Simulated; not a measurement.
## TaAs: geometry relaxation (part 2 of 2)

TaAs (P6₃mc, 4 atoms in the cell); DFT PBEsol, scalar-relativistic, plane waves, PAW, no spin polarisation; cutoff 420 eV, 6×6×4 k-mesh, Gaussian smearing of 0.1 eV. The structure was made by swapping elements on the sites of another compound; it need not be a known phase. It belongs to a series of runs on one base structure; here: N -> As on all its sites, cell and atoms relaxed.

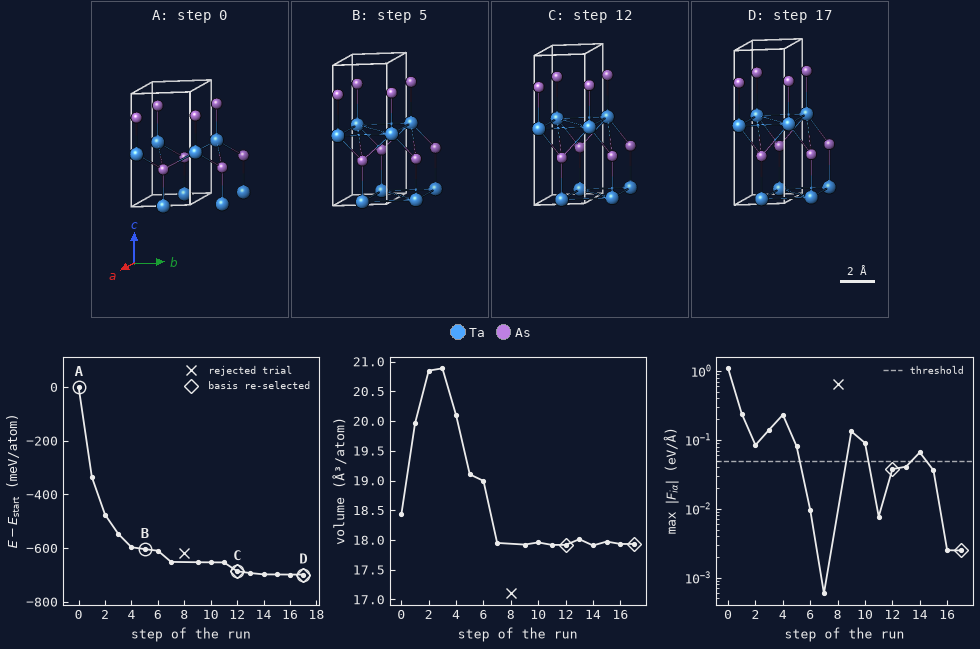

Fig. 1: Frames of the relaxation (ball-and-stick view of the cell of the calculation, repeated 2 × 2 × 1, seen slightly off an axis) above the curves, on which the letters mark them (the first geometry is step 0 here and step 1 in the log).

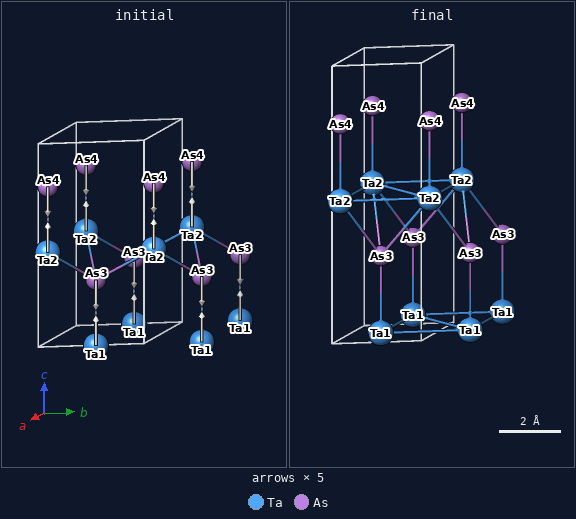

Fig. 2: Before (left) and after (right) the relaxation, at one scale (ball-and-stick view of the cell of the calculation, repeated 2 × 2 × 1, seen slightly off an axis). The white arrows give the displacements (without the part carried along by the change of the cell), magnified 5 times. After 15 geometry steps the energy has fallen by 698 meV per atom. The largest force component goes from 1.1 to 0.0025 eV/Å. Pressure: 36.74 GPa at the start and −0.02 GPa at the end. The line search rejected the trial step at point 8 (counted from 0) and went back. 1 further SCF at an unchanged geometry re-selected the plane-wave basis for the new cell. The largest moves relative to the cell, 0.22 Å, are those of Ta1, Ta2, As3 and As4. By element the largest moves are As 0.22 Å, Ta 0.22 Å. The volume changes by −2.7 %, with a = b 3.528 → 2.976 Å (−15.6 %), c 6.841 → 9.349 Å (+36.7 %). Among the contacts that change: Ta1–Ta1 3.528 → 2.976 Å, Ta1–As3 2.221 → 2.604 Å, Ta1–As4 2.363 → 2.691 Å. Among the angles that change: As4–Ta1–As4 96.5° → 67.2°, Ta2–As3–Ta2 96.5° → 67.2°, As3–Ta1–As4 120.5° → 140.3°. The space group stays P6_3mc (No. 186). The energy change given includes the shifts at the re-selections in mid-walk, which come without any move. A last SCF at the same geometry on a re-selected plane-wave basis shifts the energy by next to nothing (0.0 meV per atom). (Atoms are counted from 1 in the order of the input.)

```
basis re-selected at this cell: Δ(F+E_penalty+E_count) = -1.296e-4 eV, ΔP = +0.002 GPa vs the last step (what re-selecting the basis moved, of the pressure what is left beyond the Pulay correction that the steps carried, after the strain that the cell walked since its last selection, with what the two solves' SCF thresholds leave and, on support functions, any second-order correction that the steps lacked; it is no measure of the basis error at this ecutwfc). The dense FFT grid was sized anew with the basis: this SCF ran on 20×20×64 points, the steps before it on 24×24×64, so part of this shift can come from that change (see relax.cell in the input reference). This SCF's stress stands 7.52e-2 GPa from its target on what of the cell is left free (relax.cell.stress_tol is 5.00e-1 GPa) and its largest allowed force component is 2.49e-3 eV/Å (relax.f_tol is 5.00e-2 eV/Å): within both
SCF converged after 6 iterations
Free energy (F): -29238.448679 eV
Harris-Foulkes:  -29238.448679 eV  (|F-HF|=3.64e-12)
Internal energy: -29238.418271 eV  (E = F + TS)
E sigma→0 (E₀):  -29238.433475 eV
Entropy (-TS):   -0.030407 eV (-7.602 meV/atom)
Fermi energy:    16.150165 eV
--- Per-component energies (eV) ---
  E_band       = -586.653910
  E_kinetic    = 941.210283
  E_local      = -4126.299398  (includes V_loc(G=0)·N_el)
  E_nonlocal   = -1301.181560
  E_hartree    = 2118.180605
  E_xc         = -592.825388
  E_vxc        = -568.089223  (∫ρ·V_xc dr)
  E_paw        = -20131.352042  (= ΣΔE_a)
  E_vpaw       = 231.344511  (= ΣTr[D̂ρ^β])
  E_aug_tail   = 0.000306  (compensation charges beyond the density's cutoff)
  E_ewald      = -6148.511228
  E_core_change = 2.360150  (= ΣΔE_core)
  E_smearing   = -0.030407  (= −TS)
  E_closure    = 0.000000  (closes the sum)
  Σ components = -29238.448679   (vs F -29238.448679, Δ=0.00e0)
--- Forces (eV/Å), atoms counted from 1 ---
  atom   1  Ta     0.00000000    -0.00000000     0.00248608
  atom   2  Ta    -0.00000000     0.00000000     0.00248608
  atom   3  As     0.00000000    -0.00000000    -0.00248713
  atom   4  As    -0.00000000     0.00000000    -0.00248713
  max |Σ_I F_I| component: 2.09e-6 eV/Å
--- Stress (GPa, compression-positive) ---
       -0.065652      -0.000000       0.000000
       -0.000000      -0.065652      -0.000000
       -0.000000      -0.000000       0.075163
  P = ⅓ Tr σ = -0.0187 GPa (-0.187 kbar)
--- Band table (eV; the first three rows and the last of 21) ---
  k-point 0: bands = ["-51.6022", "-51.6021", "-19.7831", "-19.7831", "-19.7831", "-19.7831", "-19.6840", "-19.6698", "-19.6698", "-19.6681", "-19.6681", "-19.6672", "-18.3108", "-18.3048", "-17.6766", "-17.6766", "-17.6740", "-17.6740", "1.9639", "2.6710", "8.3537", "10.7259", "12.6666", "13.4084", "16.5029", "16.5029", "16.5496", "16.5496", "18.4543", "18.4543", "19.1548", "19.1548", "19.3987", "21.3003"]
  k-point 1: bands = ["-51.6022", "-51.6021", "-19.7831", "-19.7831", "-19.7831", "-19.7831", "-19.6816", "-19.6697", "-19.6696", "-19.6696", "-19.6684", "-19.6684", "-18.3099", "-18.3057", "-17.6762", "-17.6762", "-17.6744", "-17.6744", "2.0526", "2.5488", "8.6499", "10.2674", "12.8896", "13.3586", "16.5092", "16.5092", "16.5422", "16.5422", "18.5335", "18.5335", "19.0164", "19.0164", "19.6856", "21.2161"]
  k-point 2: bands = ["-51.6022", "-51.6022", "-19.7831", "-19.7831", "-19.7831", "-19.7831", "-19.6756", "-19.6756", "-19.6690", "-19.6690", "-19.6690", "-19.6690", "-18.3078", "-18.3078", "-17.6753", "-17.6753", "-17.6753", "-17.6753", "2.2844", "2.2844", "9.3968", "9.3968", "13.1909", "13.1909", "16.5252", "16.5252", "16.5252", "16.5252", "18.7484", "18.7484", "18.7484", "18.7484", "20.4081", "20.4081"]
  k-point 20: bands = ["-51.5336", "-51.5336", "-19.7676", "-19.7676", "-19.7631", "-19.7631", "-19.6908", "-19.6908", "-19.6856", "-19.6856", "-19.6525", "-19.6525", "-18.2439", "-18.2439", "-18.2298", "-18.2298", "-18.1453", "-18.1453", "6.4349", "6.4349", "11.2986", "11.2986", "11.4653", "11.4653", "13.1267", "13.1267", "15.3442", "15.3442", "15.6988", "15.6988", "17.7199", "17.7199", "19.6975", "19.6975"]
--- Relaxed structure (16 steps of the walk, 15 accepted, 2 SCFs on fresh bases) ---
  F+E_penalty+E_count = -29238.44867884 eV   max|allowed force component| = 2.487e-3 eV/Å   (the final SCF, on the basis selected at the relaxed cell)
  cell:  # Å, volume = 71.7326 Å³
    - [2.9764826086851466, 2.4358029137342484e-11, 1.369789961454406e-16]
    - [-1.4882413043636682, 2.577709553031734, -5.20121580769155e-17]
    - [2.6562735753554555e-16, 3.6895660906328504e-17, 9.34929880633047]
  atoms:
    - { symbol: Ta, position: [0.3333333333333334, 0.6666666666666666, 0.05323131113227349] }
    - { symbol: Ta, position: [0.6666666666666669, 0.33333333333333337, 0.5532313111322736] }
    - { symbol: As, position: [0.33333333333333337, 0.6666666666666666, 0.33176868886772654] }
    - { symbol: As, position: [0.6666666666666667, 0.33333333333333337, 0.8317686888677267] }
```

## Trajectory as extended XYZ (Å, eV, eV/Å), 18 frames, from step=1 to step=18
```
4
Lattice="3.5275 0.0000 0.0000 -1.7638 3.0549 0.0000 0.0000 0.0000 6.8405" Properties=species:S:1:pos:R:3:forces:R:3 step=1 energy=-29235.65481 pressure_GPa=36.74
Ta    0.0000    2.0366    0.2063    0.0000   0.0000  -1.0922
Ta    1.7638    1.0183    3.6265    0.0000   0.0000  -1.0922
As    0.0000    2.0366    2.4273    0.0000   0.0000   1.0921
As    1.7638    1.0183    5.8476    0.0000   0.0000   1.0921
4
Lattice="3.5849 0.0000 0.0000 -1.7924 3.1046 0.0000 0.0000 0.0000 7.1738" Properties=species:S:1:pos:R:3:forces:R:3 step=2 energy=-29236.99496 pressure_GPa=16.74
Ta    0.0000    2.0697    0.2122    0.0000   0.0000   0.2389
Ta    1.7924    1.0349    3.7991    0.0000   0.0000   0.2389
As    0.0000    2.0697    2.5498    0.0000   0.0000  -0.2388
As    1.7924    1.0349    6.1367    0.0000   0.0000  -0.2388
4
Lattice="3.5826 0.0000 0.0000 -1.7913 3.1027 0.0000 0.0000 0.0000 7.5018" Properties=species:S:1:pos:R:3:forces:R:3 step=3 energy=-29237.55594 pressure_GPa=5.96
Ta    0.0000    2.0684    0.2459    0.0000   0.0000   0.0840
Ta    1.7913    1.0342    3.9968    0.0000   0.0000   0.0840
As    0.0000    2.0684    2.6422    0.0000   0.0000  -0.0842
As    1.7913    1.0342    6.3931    0.0000   0.0000  -0.0842
4
Lattice="3.5090 0.0000 0.0000 -1.7545 3.0389 0.0000 0.0000 0.0000 7.8342" Properties=species:S:1:pos:R:3:forces:R:3 step=4 energy=-29237.84192 pressure_GPa=0.92
Ta    0.0000    2.0259    0.2916    0.0000   0.0000  -0.1406
Ta    1.7545    1.0130    4.2087    0.0000   0.0000  -0.1406
As    0.0000    2.0259    2.7246    0.0000   0.0000   0.1404
As    1.7545    1.0130    6.6417    0.0000   0.0000   0.1404
4
Lattice="3.3700 0.0000 0.0000 -1.6850 2.9185 0.0000 0.0000 0.0000 8.1736" Properties=species:S:1:pos:R:3:forces:R:3 step=5 energy=-29238.04105 pressure_GPa=0.26
Ta    0.0000    1.9457    0.3432    0.0000   0.0000  -0.2318
Ta    1.6850    0.9728    4.4301    0.0000   0.0000  -0.2318
As    0.0000    1.9457    2.8036    0.0000   0.0000   0.2318
As    1.6850    0.9728    6.8904    0.0000   0.0000   0.2318
4
Lattice="3.2205 0.0000 0.0000 -1.6103 2.7891 0.0000 0.0000 0.0000 8.5071" Properties=species:S:1:pos:R:3:forces:R:3 step=6 energy=-29238.06918 pressure_GPa=1.01
Ta    0.0000    1.8594    0.3929    0.0000   0.0000  -0.0812
Ta    1.6103    0.9297    4.6464    0.0000   0.0000  -0.0812
As    0.0000    1.8594    2.8824    0.0000   0.0000   0.0811
As    1.6103    0.9297    7.1359    0.0000   0.0000   0.0811
4
Lattice="3.1859 0.0000 0.0000 -1.5930 2.7591 0.0000 0.0000 0.0000 8.6431" Properties=species:S:1:pos:R:3:forces:R:3 step=7 energy=-29238.09302 pressure_GPa=-0.61
Ta    0.0000    1.8394    0.4124    0.0000   0.0000  -0.0096
Ta    1.5930    0.9197    4.7340    0.0000   0.0000  -0.0096
As    0.0000    1.8394    2.9151    0.0000   0.0000   0.0096
As    1.5930    0.9197    7.2367    0.0000   0.0000   0.0096
4
Lattice="3.0391 0.0000 0.0000 -1.5196 2.6319 0.0000 0.0000 0.0000 8.9768" Properties=species:S:1:pos:R:3:forces:R:3 step=8 energy=-29238.25987 pressure_GPa=0.88
Ta    0.0000    1.7546    0.4686    0.0000   0.0000  -0.0005
Ta    1.5196    0.8773    4.9570    0.0000   0.0000  -0.0005
As    0.0000    1.7546    2.9875    0.0000   0.0000   0.0007
As    1.5196    0.8773    7.4759    0.0000   0.0000   0.0007
4
Lattice="2.9129 0.0000 0.0000 -1.4565 2.5227 0.0000 0.0000 0.0000 9.3101" Properties=species:S:1:pos:R:3:forces:R:3 step=9 energy=-29238.13225 pressure_GPa=3.41 accepted=F
Ta    0.0000    1.6818    0.5258    0.0000   0.0000  -0.6400
Ta    1.4565    0.8409    5.1808    0.0000   0.0000  -0.6400
As    0.0000    1.6818    3.0586    0.0000   0.0000   0.6399
As    1.4565    0.8409    7.7137    0.0000   0.0000   0.6399
4
Lattice="3.0179 0.0000 0.0000 -1.5090 2.6136 0.0000 0.0000 0.0000 9.0890" Properties=species:S:1:pos:R:3:forces:R:3 step=10 energy=-29238.26451 pressure_GPa=-0.17
Ta    0.0000    1.7424    0.4737    0.0000   0.0000   0.1329
Ta    1.5090    0.8712    5.0182    0.0000   0.0000   0.1329
As    0.0000    1.7424    3.0256    0.0000   0.0000  -0.1329
As    1.5090    0.8712    7.5701    0.0000   0.0000  -0.1329
4
Lattice="3.0246 0.0000 0.0000 -1.5123 2.6194 0.0000 0.0000 0.0000 9.0671" Properties=species:S:1:pos:R:3:forces:R:3 step=11 energy=-29238.26612 pressure_GPa=-0.45
Ta    0.0000    1.7463    0.4781    0.0000   0.0000  -0.0902
Ta    1.5123    0.8731    5.0116    0.0000   0.0000  -0.0902
As    0.0000    1.7463    3.0127    0.0000   0.0000   0.0903
As    1.5123    0.8731    7.5463    0.0000   0.0000   0.0903
4
Lattice="3.0241 0.0000 0.0000 -1.5120 2.6189 0.0000 0.0000 0.0000 9.0494" Properties=species:S:1:pos:R:3:forces:R:3 step=12 energy=-29238.26689 pressure_GPa=0.19
Ta    0.0000    1.7460    0.4747    0.0000   0.0000  -0.0077
Ta    1.5120    0.8730    4.9994    0.0000   0.0000  -0.0077
As    0.0000    1.7460    3.0093    0.0000   0.0000   0.0077
As    1.5120    0.8730    7.5340    0.0000   0.0000   0.0077
4
Lattice="3.0241 0.0000 0.0000 -1.5120 2.6189 0.0000 0.0000 0.0000 9.0494" Properties=species:S:1:pos:R:3:forces:R:3 step=13 energy=-29238.39922 pressure_GPa=2.26
Ta    0.0000    1.7460    0.4747    0.0000   0.0000  -0.0376
Ta    1.5120    0.8730    4.9994    0.0000   0.0000  -0.0376
As    0.0000    1.7460    3.0093    0.0000   0.0000   0.0376
As    1.5120    0.8730    7.5340    0.0000   0.0000   0.0376
4
Lattice="3.0116 0.0000 0.0000 -1.5058 2.6081 0.0000 0.0000 0.0000 9.1734" Properties=species:S:1:pos:R:3:forces:R:3 step=14 energy=-29238.42573 pressure_GPa=0.61
Ta    0.0000    1.7387    0.4817    0.0000   0.0000   0.0409
Ta    1.5058    0.8694    5.0684    0.0000   0.0000   0.0409
As    0.0000    1.7387    3.0500    0.0000   0.0000  -0.0409
As    1.5058    0.8694    7.6367    0.0000   0.0000  -0.0409
4
Lattice="2.9660 0.0000 0.0000 -1.4830 2.5687 0.0000 0.0000 0.0000 9.4021" Properties=species:S:1:pos:R:3:forces:R:3 step=15 energy=-29238.44547 pressure_GPa=-0.19
Ta    0.0000    1.7124    0.5034    0.0000   0.0000  -0.0659
Ta    1.4830    0.8562    5.2045    0.0000   0.0000  -0.0659
As    0.0000    1.7124    3.1164    0.0000   0.0000   0.0659
As    1.4830    0.8562    7.8175    0.0000   0.0000   0.0659
4
Lattice="2.9852 0.0000 0.0000 -1.4926 2.5853 0.0000 0.0000 0.0000 9.3156" Properties=species:S:1:pos:R:3:forces:R:3 step=16 energy=-29238.44668 pressure_GPa=-0.09
Ta    0.0000    1.7235    0.4940    0.0000   0.0000   0.0362
Ta    1.4926    0.8618    5.1518    0.0000   0.0000   0.0362
As    0.0000    1.7235    3.0926    0.0000   0.0000  -0.0361
As    1.4926    0.8618    7.7504    0.0000   0.0000  -0.0361
4
Lattice="2.9765 0.0000 0.0000 -1.4882 2.5777 0.0000 0.0000 0.0000 9.3493" Properties=species:S:1:pos:R:3:forces:R:3 step=17 energy=-29238.44855 pressure_GPa=-0.02
Ta    0.0000    1.7185    0.4977    0.0000   0.0000   0.0025
Ta    1.4882    0.8592    5.1723    0.0000   0.0000   0.0025
As    0.0000    1.7185    3.1018    0.0000   0.0000  -0.0025
As    1.4882    0.8592    7.7765    0.0000   0.0000  -0.0025
4
Lattice="2.9765 0.0000 0.0000 -1.4882 2.5777 0.0000 0.0000 0.0000 9.3493" Properties=species:S:1:pos:R:3:forces:R:3 step=18 energy=-29238.44868 pressure_GPa=-0.02
Ta    0.0000    1.7185    0.4977    0.0000   0.0000   0.0025
Ta    1.4882    0.8592    5.1723    0.0000   0.0000   0.0025
As    0.0000    1.7185    3.1018    0.0000   0.0000  -0.0025
As    1.4882    0.8592    7.7765    0.0000   0.0000  -0.0025
```

This output came from the following input.

## Input file
```yaml
crystal:
  lattice:
    - [3.5275185671, 0.0, 0.0]
    - [-1.7637592836, 3.0549206915, 0.0]
    - [0.0, 0.0, 6.8405044716]
  atoms:
    - { symbol: Ta, position: [0.3333333333, 0.6666666667, 0.0301515144] }
    - { symbol: Ta, position: [0.6666666667, 0.3333333333, 0.5301515144] }
    - { symbol: As, position: [0.3333333333, 0.6666666667, 0.3548484856] }
    - { symbol: As, position: [0.6666666667, 0.3333333333, 0.8548484856] }
basis:
  ecutwfc: 420
kpoints:
  mp_grid: { grid: [6, 6, 4] }
hamiltonian:
  xc: pbesol
scf:
  occupations: { method: gaussian, width: 0.1 }
output:
  forces: true
  stress: true
  eigenvalues: true
relax:
  adjacent_minimum: "off"
  f_tol: 0.05
  max_steps: 60
  cell: { stress_tol: 0.5 }
```

Launched with:
```bash
dft run input.yaml --threads 1 --pin off --max-ram 2560MiB --backend cpu --events-out ev --progress --plain --runs-dir out
```

## Summary

- outcome: converged
- space group (tolerance 0.01 Å): P6₃mc (186)
- electrons treated: 56
- free energy: −29238.4487 eV
- Fermi energy: 16.150 eV
- gap on the k-point mesh: none (metallic)
- pressure: −0.02 GPa
- final volume: 71.73 Å³
- largest force (length of the vector) at the end: 0.002 eV/Å
- final cell: a = 2.976 Å, b = 2.976 Å, c = 9.349 Å, α = 90.00°, β = 90.00°, γ = 120.00°
- hardware: 1 thread of Intel Xeon (Granite Rapids), 32 GiB of memory available, shared host
- wall time: 44 s
- peak memory: 0.42 GiB

## Remarks

Spin–orbit coupling is left out, which matters for Ta.
